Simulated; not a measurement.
This input was run:

```yaml
crystal:
  lattice:
    - [2.193, 1.2661291403, 10.1656666667]
    - [-2.193, 1.2661291403, 10.1656666667]
    - [0.0, -2.5322582807, 10.1656666667]
  atoms:
    - { symbol: Bi, position: [0.6, 0.6, 0.6] }
    - { symbol: Bi, position: [0.4, 0.4, 0.4] }
    - { symbol: Te, position: [0.7905, 0.7905, 0.7905] }
    - { symbol: Te, position: [0.2095, 0.2095, 0.2095] }
    - { symbol: Te, position: [0.0, 0.0, 0.0] }
hamiltonian:
  xc: pbe
  pseudopotentials: { kind: paw }
kpoints:
  mp_grid: { grid: [7, 7, 7] }
  band_path:
    path:
      - [[0.0, 0.0, 0.0], [0.5, 0.0, 0.0], [0.5, 0.1770083925, -0.1770083925]]
      - [[0.8229916075, 0.5, 0.1770083925], [0.5, 0.5, 0.5], [0.0, 0.0, 0.0], [0.3385041962, 0.0, -0.3385041962]]
      - [[0.6614958038, 0.3385041962, 0.0], [0.5, 0.5, 0.0], [0.6614958038, 0.6614958038, 0.1770083925], [0.5, 0.5, 0.5]]
      - [[0.5, 0.0, 0.0], [0.8229916075, 0.3385041962, 0.3385041962]]
    npoints: 14
scf:
  occupations: { method: fermi_dirac, width: 0.05 }
  n_extra_bands: 12
output:
  forces: true
  stress: true
  eigenvalues: true
  fatbands: false
  write_density: true
  write_potential: true
  elf: true
  volumetric_format: npy
```

System: Bi2Te3, space group R-3m (No. 166), 5 atoms in the primitive cell.

PBE, built-in PAW, no spin polarisation, no spin-orbit coupling, 7×7×7 k mesh, 420 eV cutoff.

What will the band structure look like? The path is Γ–L–B1|B–Z–Γ–X|Q–F–P1–Z|L–P.

A semiconductor. The gap along this path is 0.29 eV and direct: both edges lie at Γ. The top valence level at Γ is a single band, not degenerate (spin aside). The top valence band spans 1.6 eV and the lowest conduction band 1.9 eV. The direct gaps are 1.81 eV at F, 1.08 eV at L and 2.41 eV at P.

Spin-orbit coupling is left out, which matters for Bi and Te and can close so small a gap. With spin-orbit coupling the bands at Γ invert, which makes this a topological insulator. In reduced coordinates of the cell that was run, L is (0.5, 0, 0), B1 is (0.5, 0.177, −0.177), B is (0.823, 0.5, 0.177), Z is (0.5, 0.5, 0.5), X is (0.339, 0, −0.339), Q is (0.661, 0.339, 0), F is (0.5, 0.5, 0), P1 is (0.661, 0.661, 0.177) and P is (0.823, 0.339, 0.339).

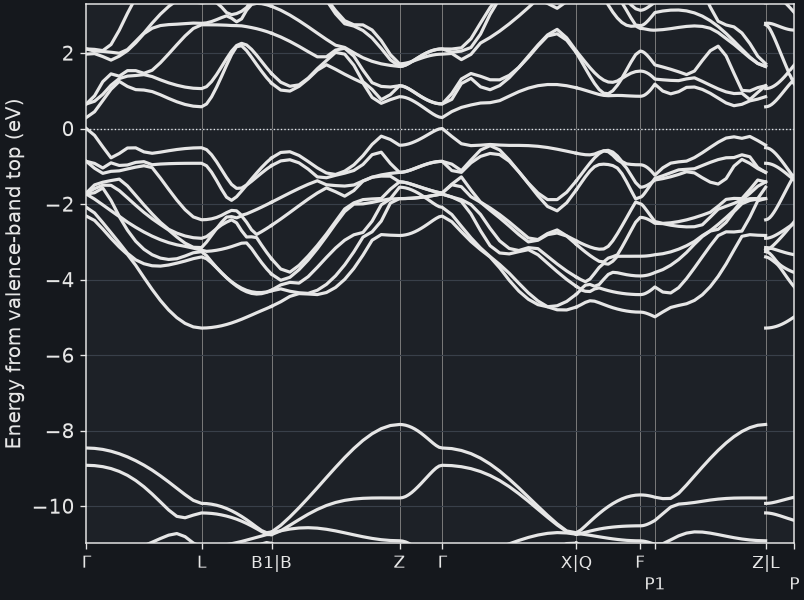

Band structure. Energies are counted from the top of the valence band.

The PBE band structure behind this (5 atoms in its input) took 63 s (wall time) on 2 threads of Intel Xeon at 2.5 GHz (Skylake/Cascade Lake), with a peak memory of 0.9 GiB. Launch command: `dft run input.yaml --threads 2 --pin off --max-ram 5632MiB --backend cpu --events-out ev --progress --plain --runs-dir out`. The host was shared, so the time is rough. The program was a development build.
